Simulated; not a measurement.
Geometry relaxation of AlPO₄ (part 1 of 2)

- system: AlPO₄ (P3₁21, 18 atoms in the cell)
- method: DFT PBE, scalar-relativistic, plane waves, PAW, no spin polarisation

The structure derives from an entry of the Crystallography Open Database.

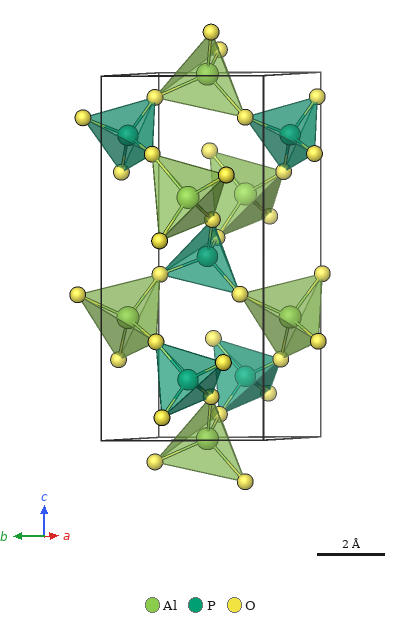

Figure 1. The input geometry (polyhedral view of the cell of the calculation, seen at an oblique angle; polyhedra are completed across the faces of the cell).

### Input file
```yaml
crystal:
  lattice:
    - [4.927, 0.0, 0.0]
    - [-2.4635, 4.2669071644, 0.0]
    - [0.0, 0.0, 10.918]
  atoms:
    - { symbol: Al, position: [0.4651, 0.0, 0.3333333333] }
    - { symbol: Al, position: [0.0, 0.4651, 0.6666666667] }
    - { symbol: Al, position: [0.5349, 0.5349, 0.0] }
    - { symbol: P, position: [0.4655, 0.0, 0.8333333333] }
    - { symbol: P, position: [0.0, 0.4655, 0.1666666667] }
    - { symbol: P, position: [0.5345, 0.5345, 0.5] }
    - { symbol: O, position: [0.4146, 0.2593, 0.8824] }
    - { symbol: O, position: [0.7407, 0.1553, 0.2157333333] }
    - { symbol: O, position: [0.8447, 0.5854, 0.5490666667] }
    - { symbol: O, position: [0.2593, 0.4146, 0.1176] }
    - { symbol: O, position: [0.1553, 0.7407, 0.7842666667] }
    - { symbol: O, position: [0.5854, 0.8447, 0.4509333333] }
    - { symbol: O, position: [0.4189, 0.2933, 0.397] }
    - { symbol: O, position: [0.7067, 0.1256, 0.7303333333] }
    - { symbol: O, position: [0.8744, 0.5811, 0.0636666667] }
    - { symbol: O, position: [0.2933, 0.4189, 0.603] }
    - { symbol: O, position: [0.1256, 0.7067, 0.2696666667] }
    - { symbol: O, position: [0.5811, 0.8744, 0.9363333333] }
basis:
  ecutwfc: 420
kpoints:
  mp_grid: { grid: [6, 6, 2] }
hamiltonian:
  xc: pbe
scf:
  occupations: { method: gaussian, width: 0.1 }
output:
  forces: true
  stress: true
  eigenvalues: true
relax:
  adjacent_minimum: "off"
  f_tol: 0.05
  max_steps: 80
  cell: { stress_tol: 0.5 }
```

Run on 8 threads of Intel Xeon (Granite Rapids), 192 GiB of memory available, shared host.

Launch command:
```bash
dft run input.yaml --threads 8 --pin off --max-ram 22528MiB --backend cpu --events-out ev --progress --plain --runs-dir out
```

### Log
```
Engine: dft, x86_64-unknown-linux-gnu
Pseudopotentials: kind: paw
Pseudopotential: Al, paw, valence charge 3, recommended cutoff 420 eV (normal), Al.paw
Pseudopotential: P, paw, valence charge 5, recommended cutoff 420 eV (normal), P.paw
Pseudopotential: O, paw, valence charge 6, recommended cutoff 420 eV (normal), O.paw
Functional definition: PBE
  parameter kappa = 0.804
  parameter beta = 0.06672455060314922
  exchange = pbe_x(kappa = kappa, mu = beta*pi^2/3)
  correlation = pbe_c(beta = beta)
Crystal: 18 atoms, lattice volume = 229.530 Å³
Basis set: ecut = 420 eV, 4483 PW (Γ), exchange–correlation on 72×72×150 points (8 copies of the dense FFT grid, shifted against one another)
Bands: 66, of which v1, the nominal top of the filled ones, is band 48 counted from 1 (47 counted from 0)
Symmetry: 6 space group operations
Space group: P3121 (ITA 152), of the structure as read, at distance tolerance 6.1e-5 Å
k-points: 14 of 72 (time reversal used)
Non-local potential: Al, projectors of the file, l = 0: 2, l = 1: 2, l = 2: 1
Non-local potential: P, projectors of the file, l = 0: 2, l = 1: 2, l = 2: 2
Non-local potential: O, projectors of the file, l = 0: 2, l = 1: 2, l = 2: 1
PAW form: soft (Blöchl's): semilocal exchange-correlation on the pseudo side does not see the compensation charge
PAW one-centre angular grid: Al, 110 points (default); XC on 64 Gauss nodes
PAW one-centre angular grid: P, 110 points (default); XC on 64 Gauss nodes
PAW one-centre angular grid: O, 110 points (default); XC on 64 Gauss nodes
Initial density: superposition of atomic densities (neutral atoms: chi_scale 0, normalization atom), corrected by the library's trained network
Initial wavefunctions: pseudopotential atomic-orbital guess
Functional: x = pbe(κ = 0.804, μ = 0.2195149727645171), c = pbe(β = 0.06672455060314922)
SCF iter   1: F=—  HF=-10706.008999 eV  |F-HF|=—  |Δ(HF+E_count)|=         —  Δρ=1.24e-3  dr2=2.19e-3  ethr=1.77e-3  ⟨swp⟩=8.9  Hψ=5251  notcnv=0  defer=28
preconditioner: auto → Resta (q_TF=auto, 2.359 Å⁻¹)  ε∞=3.0  [insulator: Δε(μ)=5.992 eV  Ē_g=17.100 eV  σ=0.100 eV  W_gap=1.00  n_scr=50 (ndim 8)  ℏωp=24.0 eV  f_vac=0.123  D(μ)=0.00/eV (n_scr^D=0)  ε∞_Penn≈3.0]
SCF iter   2: F=—  HF=-10706.013076 eV  |F-HF|=—  |Δ(HF+E_count)|=   4.08e-3  Δρ=6.65e-4  dr2=5.42e-4  ethr=2.28e-6  ⟨swp⟩=2.0  Hψ=1771  notcnv=0  defer=44
SCF iter   3: F=—  HF=-10706.014388 eV  |F-HF|=—  |Δ(HF+E_count)|=   1.31e-3  Δρ=2.99e-4  dr2=1.51e-4  ethr=5.64e-7  ⟨swp⟩=2.2  Hψ=1411  notcnv=0  defer=44
SCF iter   4: F=—  HF=-10706.014467 eV  |F-HF|=—  |Δ(HF+E_count)|=   7.88e-5  Δρ=7.22e-5  dr2=1.10e-5  ethr=1.57e-7  ⟨swp⟩=2.0  Hψ=1300  notcnv=0  defer=44
SCF iter   5: F=—  HF=-10706.014160 eV  |F-HF|=—  |Δ(HF+E_count)|=   3.07e-4  Δρ=2.29e-5  dr2=9.30e-7  ethr=1.15e-8  ⟨swp⟩=2.0  Hψ=1395  notcnv=0  defer=44
SCF iter   6: F=—  HF=-10706.014161 eV  |F-HF|=—  |Δ(HF+E_count)|=   1.41e-6  Δρ=1.64e-5  dr2=4.60e-7  ethr=9.69e-10  ⟨swp⟩=2.0  Hψ=1406  notcnv=0  defer=44
SCF iter   7: F=-10706.014161 eV  HF=-10706.014161 eV  |F-HF|=3.01e-8  |Δ(HF+E_count)|=   1.74e-8  Δρ=3.18e-6  dr2=1.52e-8  ethr=1.04e-10  ⟨swp⟩=13.3  Hψ=5585  notcnv=0
SCF 1 converged in 7 iterations: F = -10706.014161 eV  dr2 = 1.52e-8
  greatest PAW one-centre occupation: 0.865 electrons in one spin orbital (limit 2), on the O atom at site 11 (counted from 0), in its partial waves of l = 0
relax step   1: F+E_penalty+E_count = -10706.01416143 eV  Δ(F+E_penalty+E_count) = +0.000e0 eV  max|allowed force component| = 8.224e-1 eV/Å  Δτ_max = 0.0000 Å  P = +8.388 GPa  Ω = 229.530 Å³  (7 SCF iters, dr2 threshold 1.00e-7 eV, accepted)
Crystal: 18 atoms, lattice volume = 234.986 Å³
Basis set: ecut = 420 eV, 4615 PW (Γ), exchange–correlation on 72×72×150 points (8 copies of the dense FFT grid, shifted against one another)
Initial density: handed on by an earlier stage of this run
Initial wavefunctions: those handed on with the density
iter 1 solved again at ethr=5.21e-5 eV; its pass at ethr=3.10e-3 eV (dr2=5.00e-2 eV) is discarded
SCF iter   1: F=—  HF=-10706.207934 eV  |F-HF|=—  |Δ(HF+E_count)|=         —  Δρ=4.95e-3  dr2=4.98e-2  ethr=5.21e-5  ⟨swp⟩=3.0  Hψ=4220  notcnv=0  defer=1
preconditioner: auto → Resta (q_TF=auto, 2.350 Å⁻¹)  ε∞=3.0  [insulator: Δε(μ)=5.795 eV  Ē_g=16.856 eV  σ=0.100 eV  W_gap=1.00  n_scr=50 (ndim 8)  ℏωp=23.7 eV  f_vac=0.136  D(μ)=0.00/eV (n_scr^D=0)  ε∞_Penn≈3.0]
SCF iter   2: F=—  HF=-10706.192749 eV  |F-HF|=—  |Δ(HF+E_count)|=   1.52e-2  Δρ=1.64e-3  dr2=4.40e-3  ethr=5.19e-5  ⟨swp⟩=2.3  Hψ=1603  notcnv=0  defer=1
SCF iter   3: F=—  HF=-10706.191795 eV  |F-HF|=—  |Δ(HF+E_count)|=   9.54e-4  Δρ=7.19e-4  dr2=1.17e-3  ethr=4.58e-6  ⟨swp⟩=2.0  Hψ=1484  notcnv=0
SCF iter   4: F=—  HF=-10706.191382 eV  |F-HF|=—  |Δ(HF+E_count)|=   4.13e-4  Δρ=1.16e-4  dr2=3.54e-5  ethr=1.22e-6  ⟨swp⟩=2.2  Hψ=1590  notcnv=0
SCF iter   5: F=—  HF=-10706.191416 eV  |F-HF|=—  |Δ(HF+E_count)|=   3.43e-5  Δρ=3.08e-5  dr2=2.48e-6  ethr=3.69e-8  ⟨swp⟩=2.4  Hψ=1615  notcnv=0
SCF iter   6: F=-10706.191419 eV  HF=-10706.191420 eV  |F-HF|=4.82e-7  |Δ(HF+E_count)|=   3.48e-6  Δρ=2.17e-5  dr2=8.12e-7  ethr=1.87e-9  ⟨swp⟩=13.1  Hψ=5293  notcnv=0
SCF 2 converged in 6 iterations: F = -10706.191419 eV  dr2 = 8.12e-7
  greatest PAW one-centre occupation: 0.864 electrons in one spin orbital (limit 2), on the O atom at site 11 (counted from 0), in its partial waves of l = 0
relax step   2: F+E_penalty+E_count = -10706.19141950 eV  Δ(F+E_penalty+E_count) = -1.773e-1 eV  max|allowed force component| = 4.190e-1 eV/Å  Δτ_max = 0.0080 Å  P = +4.191 GPa  Ω = 234.986 Å³  energy of the carried Pulay correction = -2.067e-2 eV  (6 SCF iters, dr2 threshold 1.80e-6 eV, accepted)
Crystal: 18 atoms, lattice volume = 241.008 Å³
Basis set: ecut = 420 eV, 4711 PW (Γ), exchange–correlation on 72×72×150 points (8 copies of the dense FFT grid, shifted against one another)
iter 1 solved again at ethr=5.91e-5 eV; its pass at ethr=3.10e-3 eV (dr2=5.68e-2 eV) is discarded
SCF iter   1: F=—  HF=-10706.266035 eV  |F-HF|=—  |Δ(HF+E_count)|=         —  Δρ=5.19e-3  dr2=5.57e-2  ethr=5.91e-5  ⟨swp⟩=2.9  Hψ=4033  notcnv=0  defer=1
preconditioner: auto → Resta (q_TF=auto, 2.340 Å⁻¹)  ε∞=3.0  [insulator: Δε(μ)=5.625 eV  Ē_g=16.634 eV  σ=0.100 eV  W_gap=1.00  n_scr=50 (ndim 8)  ℏωp=23.4 eV  f_vac=0.145  D(μ)=0.00/eV (n_scr^D=0)  ε∞_Penn≈3.0]
SCF iter   2: F=—  HF=-10706.249592 eV  |F-HF|=—  |Δ(HF+E_count)|=   1.64e-2  Δρ=1.81e-3  dr2=5.14e-3  ethr=5.80e-5  ⟨swp⟩=2.0  Hψ=1585  notcnv=0
SCF iter   3: F=—  HF=-10706.248570 eV  |F-HF|=—  |Δ(HF+E_count)|=   1.02e-3  Δρ=7.92e-4  dr2=1.39e-3  ethr=5.36e-6  ⟨swp⟩=2.2  Hψ=1525  notcnv=0
SCF iter   4: F=—  HF=-10706.248190 eV  |F-HF|=—  |Δ(HF+E_count)|=   3.80e-4  Δρ=1.27e-4  dr2=4.18e-5  ethr=1.44e-6  ⟨swp⟩=2.4  Hψ=1636  notcnv=0
SCF iter   5: F=—  HF=-10706.248229 eV  |F-HF|=—  |Δ(HF+E_count)|=   3.82e-5  Δρ=6.63e-5  dr2=8.69e-6  ethr=4.35e-8  ⟨swp⟩=2.0  Hψ=1503  notcnv=0
SCF iter   6: F=—  HF=-10706.248231 eV  |F-HF|=—  |Δ(HF+E_count)|=   2.42e-6  Δρ=3.31e-5  dr2=2.02e-6  ethr=9.05e-9  ⟨swp⟩=2.0  Hψ=1465  notcnv=0
SCF iter   7: F=-10706.248231 eV  HF=-10706.248231 eV  |F-HF|=1.32e-7  |Δ(HF+E_count)|=   1.53e-7  Δρ=5.28e-6  dr2=6.05e-8  ethr=1.87e-9  ⟨swp⟩=11.4  Hψ=4711  notcnv=0
SCF 3 converged in 7 iterations: F = -10706.248231 eV  dr2 = 6.05e-8
  greatest PAW one-centre occupation: 0.863 electrons in one spin orbital (limit 2), on the O atom at site 10 (counted from 0), in its partial waves of l = 0
relax step   3: F+E_penalty+E_count = -10706.24823133 eV  Δ(F+E_penalty+E_count) = -5.681e-2 eV  max|allowed force component| = 9.601e-2 eV/Å  Δτ_max = 0.0117 Å  P = +0.119 GPa  Ω = 241.008 Å³  energy of the carried Pulay correction = -4.292e-2 eV  (7 SCF iters, dr2 threshold 1.80e-6 eV, accepted)
Crystal: 18 atoms, lattice volume = 243.077 Å³
Basis set: ecut = 420 eV, 4783 PW (Γ), exchange–correlation on 72×72×150 points (8 copies of the dense FFT grid, shifted against one another)
iter 1 solved again at ethr=2.98e-5 eV; its pass at ethr=3.10e-3 eV (dr2=2.86e-2 eV) is discarded
SCF iter   1: F=—  HF=-10706.256187 eV  |F-HF|=—  |Δ(HF+E_count)|=         —  Δρ=4.71e-3  dr2=3.08e-2  ethr=2.98e-5  ⟨swp⟩=3.9  Hψ=4535  notcnv=0
preconditioner: auto → Resta (q_TF=auto, 2.337 Å⁻¹)  ε∞=3.0  [insulator: Δε(μ)=5.662 eV  Ē_g=16.670 eV  σ=0.100 eV  W_gap=1.00  n_scr=50 (ndim 8)  ℏωp=23.3 eV  f_vac=0.145  D(μ)=0.00/eV (n_scr^D=0)  ε∞_Penn≈3.0]
SCF iter   2: F=—  HF=-10706.249173 eV  |F-HF|=—  |Δ(HF+E_count)|=   7.01e-3  Δρ=2.48e-3  dr2=8.16e-3  ethr=2.98e-5  ⟨swp⟩=2.4  Hψ=1413  notcnv=0
SCF iter   3: F=—  HF=-10706.247483 eV  |F-HF|=—  |Δ(HF+E_count)|=   1.69e-3  Δρ=4.48e-4  dr2=3.50e-4  ethr=8.50e-6  ⟨swp⟩=2.0  Hψ=1373  notcnv=0
SCF iter   4: F=—  HF=-10706.247293 eV  |F-HF|=—  |Δ(HF+E_count)|=   1.90e-4  Δρ=1.88e-4  dr2=6.32e-5  ethr=3.65e-7  ⟨swp⟩=2.0  Hψ=1546  notcnv=0
SCF iter   5: F=—  HF=-10706.247295 eV  |F-HF|=—  |Δ(HF+E_count)|=   2.58e-6  Δρ=5.33e-5  dr2=5.48e-6  ethr=6.58e-8  ⟨swp⟩=2.1  Hψ=1362  notcnv=0
SCF iter   6: F=—  HF=-10706.247298 eV  |F-HF|=—  |Δ(HF+E_count)|=   2.98e-6  Δρ=2.52e-5  dr2=1.22e-6  ethr=5.71e-9  ⟨swp⟩=2.0  Hψ=1519  notcnv=0
SCF iter   7: F=-10706.247299 eV  HF=-10706.247299 eV  |F-HF|=3.81e-8  |Δ(HF+E_count)|=   1.56e-7  Δρ=3.28e-6  dr2=2.68e-8  ethr=6.00e-10  ⟨swp⟩=10.8  Hψ=4607  notcnv=0
SCF 4 converged in 7 iterations: F = -10706.247299 eV  dr2 = 2.68e-8
relax step   4: F+E_penalty+E_count = -10706.24729866 eV  Δ(F+E_penalty+E_count) = +9.327e-4 eV  max|allowed force component| = 7.758e-2 eV/Å  Δτ_max = 0.0313 Å  P = +0.233 GPa  Ω = 243.077 Å³  energy of the carried Pulay correction = -5.044e-2 eV  (7 SCF iters, dr2 threshold 5.76e-7 eV, accepted)
Crystal: 18 atoms, lattice volume = 243.089 Å³
Basis set: ecut = 420 eV, 4807 PW (Γ), exchange–correlation on 72×72×150 points (8 copies of the dense FFT grid, shifted against one another)
iter 1 solved again at ethr=3.49e-6 eV; its pass at ethr=3.10e-3 eV (dr2=3.35e-3 eV) is discarded
SCF iter   1: F=—  HF=-10706.251066 eV  |F-HF|=—  |Δ(HF+E_count)|=         —  Δρ=1.43e-3  dr2=3.54e-3  ethr=3.49e-6  ⟨swp⟩=3.0  Hψ=4446  notcnv=0
preconditioner: auto → Resta (q_TF=auto, 2.337 Å⁻¹)  ε∞=3.0  [insulator: Δε(μ)=5.644 eV  Ē_g=16.650 eV  σ=0.100 eV  W_gap=1.00  n_scr=50 (ndim 8)  ℏωp=23.3 eV  f_vac=0.143  D(μ)=0.00/eV (n_scr^D=0)  ε∞_Penn≈3.0]
SCF iter   2: F=—  HF=-10706.250046 eV  |F-HF|=—  |Δ(HF+E_count)|=   1.02e-3  Δρ=6.85e-4  dr2=8.37e-4  ethr=3.49e-6  ⟨swp⟩=2.4  Hψ=1457  notcnv=0
SCF iter   3: F=—  HF=-10706.249799 eV  |F-HF|=—  |Δ(HF+E_count)|=   2.48e-4  Δρ=1.99e-4  dr2=7.02e-5  ethr=8.72e-7  ⟨swp⟩=2.0  Hψ=1528  notcnv=0
SCF iter   4: F=—  HF=-10706.249624 eV  |F-HF|=—  |Δ(HF+E_count)|=   1.75e-4  Δρ=5.12e-5  dr2=5.80e-6  ethr=7.32e-8  ⟨swp⟩=2.0  Hψ=1513  notcnv=0
SCF iter   5: F=—  HF=-10706.249625 eV  |F-HF|=—  |Δ(HF+E_count)|=   9.06e-7  Δρ=2.27e-5  dr2=1.04e-6  ethr=6.04e-9  ⟨swp⟩=2.4  Hψ=1503  notcnv=0
SCF iter   6: F=-10706.249625 eV  HF=-10706.249625 eV  |F-HF|=5.38e-8  |Δ(HF+E_count)|=   1.38e-8  Δρ=7.19e-6  dr2=1.15e-7  ethr=3.92e-10  ⟨swp⟩=12.2  Hψ=4821  notcnv=0
SCF 5 converged in 6 iterations: F = -10706.249625 eV  dr2 = 1.15e-7
  greatest PAW one-centre occupation: 0.863 electrons in one spin orbital (limit 2), on the O atom at site 11 (counted from 0), in its partial waves of l = 0
relax step   5: F+E_penalty+E_count = -10706.24962468 eV  Δ(F+E_penalty+E_count) = -2.326e-3 eV  max|allowed force component| = 3.391e-2 eV/Å  Δτ_max = 0.0100 Å  P = -0.055 GPa  Ω = 243.089 Å³  energy of the carried Pulay correction = -5.048e-2 eV  (6 SCF iters, dr2 threshold 3.76e-7 eV, accepted)
Initial wavefunctions: pseudopotential atomic-orbital guess (no wavefunctions were taken with the density)
iter 1 solved again at ethr=1.85e-7 eV; its pass at ethr=3.10e-3 eV (dr2=1.78e-4 eV) is discarded
SCF iter   1: F=—  HF=-10706.317823 eV  |F-HF|=—  |Δ(HF+E_count)|=         —  Δρ=6.18e-4  dr2=1.27e-4  ethr=1.85e-7  ⟨swp⟩=5.4  Hψ=8399  notcnv=0
preconditioner: auto → Resta (q_TF=auto, 2.337 Å⁻¹)  ε∞=3.0  [insulator: Δε(μ)=5.647 eV  Ē_g=16.652 eV  σ=0.100 eV  W_gap=1.00  n_scr=50 (ndim 8)  ℏωp=23.3 eV  f_vac=0.143  D(μ)=0.00/eV (n_scr^D=0)  ε∞_Penn≈3.0]
SCF iter   2: F=—  HF=-10706.320616 eV  |F-HF|=—  |Δ(HF+E_count)|=   2.79e-3  Δρ=2.91e-4  dr2=2.99e-5  ethr=1.32e-7  ⟨swp⟩=2.0  Hψ=1477  notcnv=0
SCF iter   3: F=—  HF=-10706.321617 eV  |F-HF|=—  |Δ(HF+E_count)|=   1.00e-3  Δρ=9.32e-5  dr2=2.67e-6  ethr=3.12e-8  ⟨swp⟩=2.7  Hψ=1720  notcnv=0
SCF iter   4: F=—  HF=-10706.321435 eV  |F-HF|=—  |Δ(HF+E_count)|=   1.83e-4  Δρ=4.94e-6  dr2=2.01e-8  ethr=2.78e-9  ⟨swp⟩=2.0  Hψ=1652  notcnv=0
SCF iter   5: F=-10706.321435 eV  HF=-10706.321435 eV  |F-HF|=2.78e-9  |Δ(HF+E_count)|=   4.11e-8  Δρ=1.09e-6  dr2=1.69e-9  ethr=1.87e-11  ⟨swp⟩=11.1  Hψ=4234  notcnv=0
SCF 6 converged in 5 iterations: F = -10706.321435 eV  dr2 = 1.69e-9
relax step   6: F+E_penalty+E_count = -10706.32143474 eV  Δ(F+E_penalty+E_count) = -7.181e-2 eV  max|allowed force component| = 3.436e-2 eV/Å  Δτ_max = 0.0000 Å  P = +0.459 GPa  Ω = 243.089 Å³  stress off target by 4.77e-1 GPa  SCF on the basis re-selected at this cell (its energy is not comparable with the rows above)  (5 SCF iters)
```

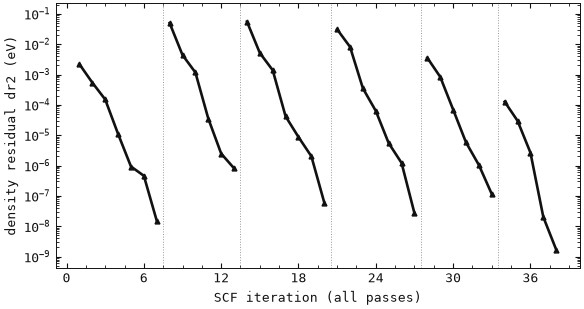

Figure 2. Convergence of the self-consistent field: density residual dr2 against the SCF iteration. The dotted lines part the SCF passes of the relaxation: geometry steps, rejected trials and re-solves on a re-selected basis. The 6 passes take 5 to 7 iterations each, 38 in all.

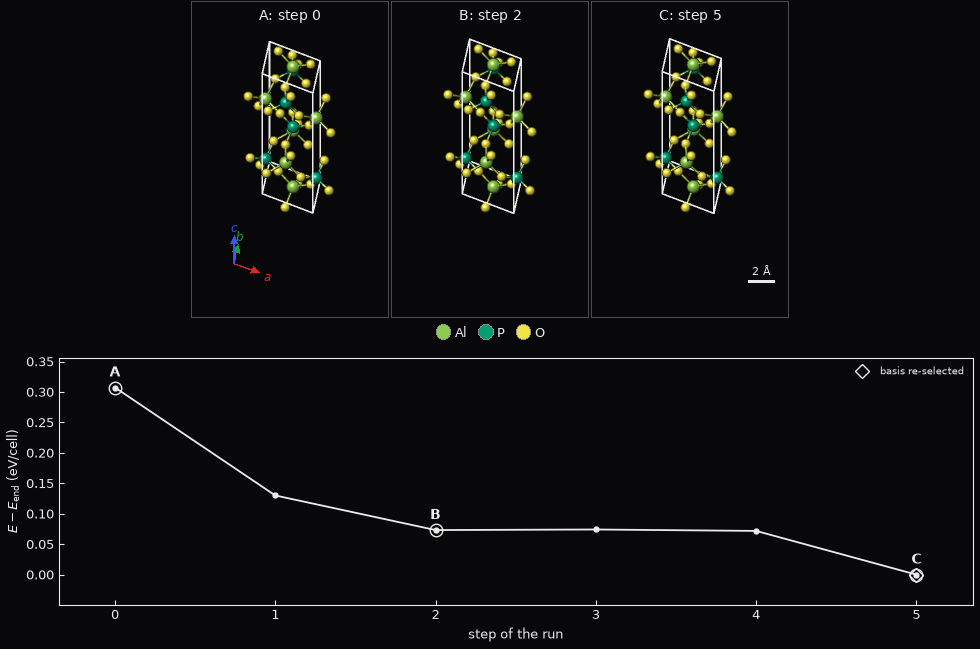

Figure 3. Frames of the relaxation (ball-and-stick view of the cell of the calculation, with bonded neighbours outside it, seen at an oblique angle) above the curves, on which the letters mark them (the first geometry is step 0 here and step 1 in the log).

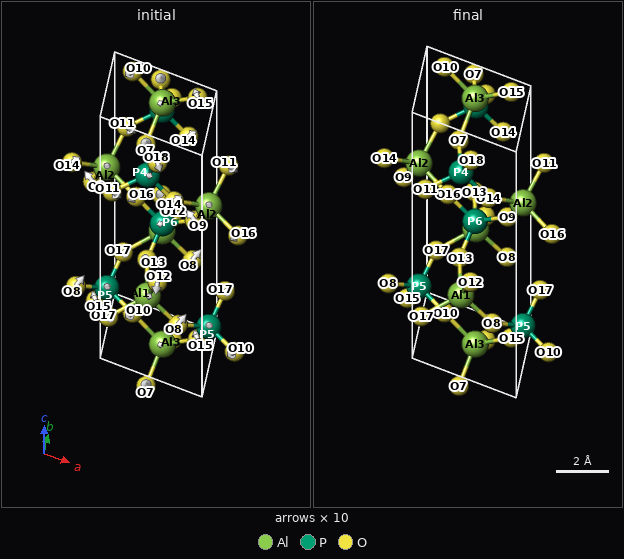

Figure 4. Before (left) and after (right) the relaxation, at one scale (ball-and-stick view of the cell of the calculation, with bonded neighbours outside it, seen at an oblique angle). The white arrows give the displacements (without the part carried along by the change of the cell), magnified 10 times. The largest moves relative to the cell, 0.054 Å, are those of O7, O8, O9, O10, O11 and O12. Largest moves by element: O 0.054 Å, P 0.026 Å, Al 0.024 Å. The volume changes by +5.9 %, with a = b 4.927 → 5.026 Å (+2.0 %), c 10.918 → 11.113 Å (+1.8 %). Among the contacts that change: Al1–O13 1.718 → 1.752 Å, P4–O11 1.517 → 1.541 Å, Al1–O12 1.743 → 1.757 Å. Among the angles that change: Al1–O8–P5 141.3° → 143.6°. The space group stays P3_121 (No. 152). After 4 geometry steps the energy has fallen by 0.235 eV per cell of the calculation. Largest force component: 0.82 eV/Å at the start, 0.034 eV/Å at the end. The pressure goes from 8.39 to 0.46 GPa. A last SCF at the same geometry on a re-selected plane-wave basis shifts the energy by −71.8 meV per cell of the calculation. (Atoms are counted from 1 in the order of the input.)

Run time: the PBE cell relaxation behind this (18 atoms in its input) took 10 s of wall time on 8 threads of Intel Xeon 6975P-C (Granite Rapids). The machine was shared, so the time is rough. The program was a development build.
